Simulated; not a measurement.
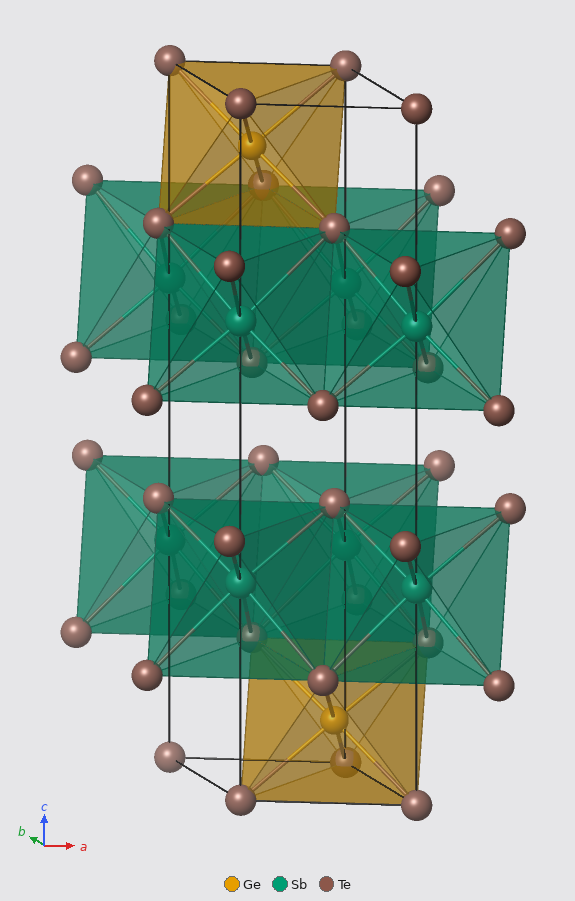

Drawn in the polyhedral manner and seen slightly off an axis. The conventional unit cell is outlined; an atom on or near a face, edge or corner is repeated at each equivalent position. Some atoms of the next cells are drawn as well.

Ge$_{2}$Sb$_{2}$Te$_{5}$, space group P-3m1 (No. 164), a = 4.243 Å, b = 4.243 Å, c = 17.318 Å, α = 90.00°, β = 90.00°, γ = 120.00°. Origin of the cell: a structure listed in the Materials Project. Earlier steps of the study may have refined or changed the cell and positions. It was run through an electronic-structure code as a DFT input.

This one geometry was computed with an electronic-structure code (DFT, plane waves, PAW) at six levels of theory: PBE0, r2SCAN, LC-wPBE, HSE06, PBE with spin-orbit coupling and PBE.

Which level gives the highest pressure at this volume, and what does that say about its equilibrium volume?

Answer. Highest: PBE with spin-orbit coupling (1.8 GPa) and PBE (1.7 GPa), which points to the largest equilibrium volume. Lowest, with the smallest volume: LC-wPBE (-1.6 GPa). Levels within 0.5 GPa of each other can't be told apart.

How does the band gap change with the level of theory?

Answer. PBE with spin-orbit coupling: a gap of 0.15 eV, direct; r2SCAN: a gap of 0.39 eV, direct; PBE: a gap of 0.41 eV, indirect; HSE06: a gap of 0.61 eV, indirect; PBE0: a gap of 1.04 eV, indirect; LC-wPBE: a gap of 3.66 eV, direct.

Collect the results in a table.

Answer.
| level | cutoff (eV) | k-mesh of the run's cell | gap (eV) | pressure (GPa) |
| --- | --- | --- | --- | --- |
| PBE0 | 420 | 6×6×2 | 1.04 | 0.2 |
| r2SCAN | 500 | 12×12×2 | 0.39 | 0.9 |
| LC-wPBE | 420 | 6×6×2 | 3.66 | -1.6 |
| HSE06 | 420 | 6×6×2 | 0.61 | 0.1 |
| PBE with spin-orbit coupling | 420 | 12×12×2 | 0.15 | 1.8 |
| PBE | 420 | 12×12×2 | 0.41 | 1.7 |

Gaps are taken on the k-mesh, the band path or extra points of each run.

Timing: 6 timed runs behind this (inputs of 9 atoms) needed 23 s to 3.9 min of wall time each (median 1.9 min), on 2 threads of AMD EPYC 7R13 (Zen 3), plus one NVIDIA H100 GPU for 4 of the runs. For example: PBE band structure, 37 s on 2 threads; r2SCAN single point, 40 s on 2 threads; LC-wPBE single point, 3 min on one NVIDIA H100 GPU, with 2 threads; HSE06 single point, 3.1 min on one NVIDIA H100 GPU, with 2 threads; PBE0 single point, 3.9 min on one NVIDIA H100 GPU, with 2 threads. This isn't a like-for-like benchmark. The hosts were shared, and the program was a development build.
